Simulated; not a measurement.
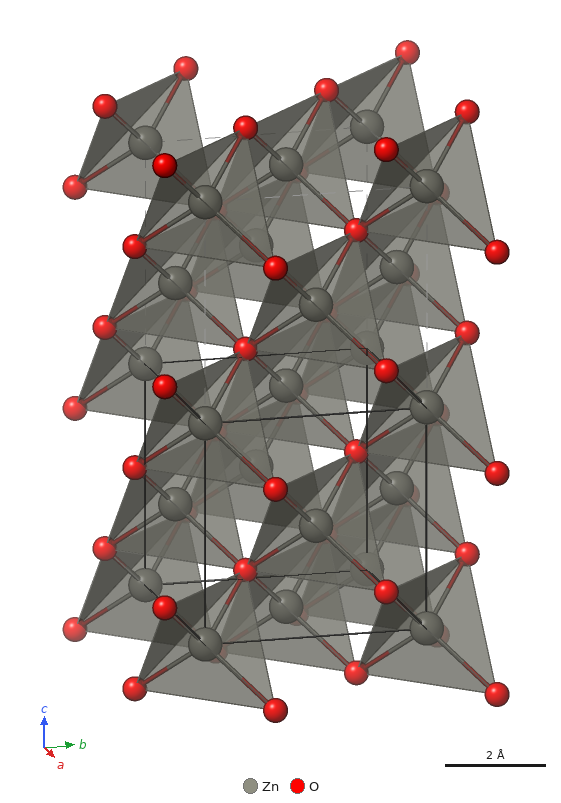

Figure: polyhedral view slightly off an axis. The drawing covers 1×1×2 cells, and the solid lines enclose one conventional unit cell. A few atoms beyond the faces are included. Cell: a = 4.619 Å, b = 4.619 Å, c = 4.619 Å, α = 90.00°, β = 90.00°, γ = 90.00°.

- The formula is ZnO.
- Its lattice is face-centred cubic, its space group F-43m (No. 216).
- In terms of structure types, this is zinc blende (sphalerite type).
- Atoms per cell: 8 (4 Zn, 4 O).
- The polyhedra are ZnO4 tetrahedra; they share corners.
- Each Zn has four O in a tetrahedral arrangement at about 2.0 Å. The neighbours of O are four Zn in a tetrahedral arrangement at about 2.0 Å.
- The bonds build a three-dimensional framework.

Starting structure: a structure listed in the Materials Project, with elements exchanged, so it need not be a known form of the compound. Earlier steps of the study may have refined or changed the cell and positions. It went into a calculation with the program.

The run behind this (6 atoms in its input, 2 SCF iterations) took 17 s of wall time on one thread (processor not recorded). The program was a development build.
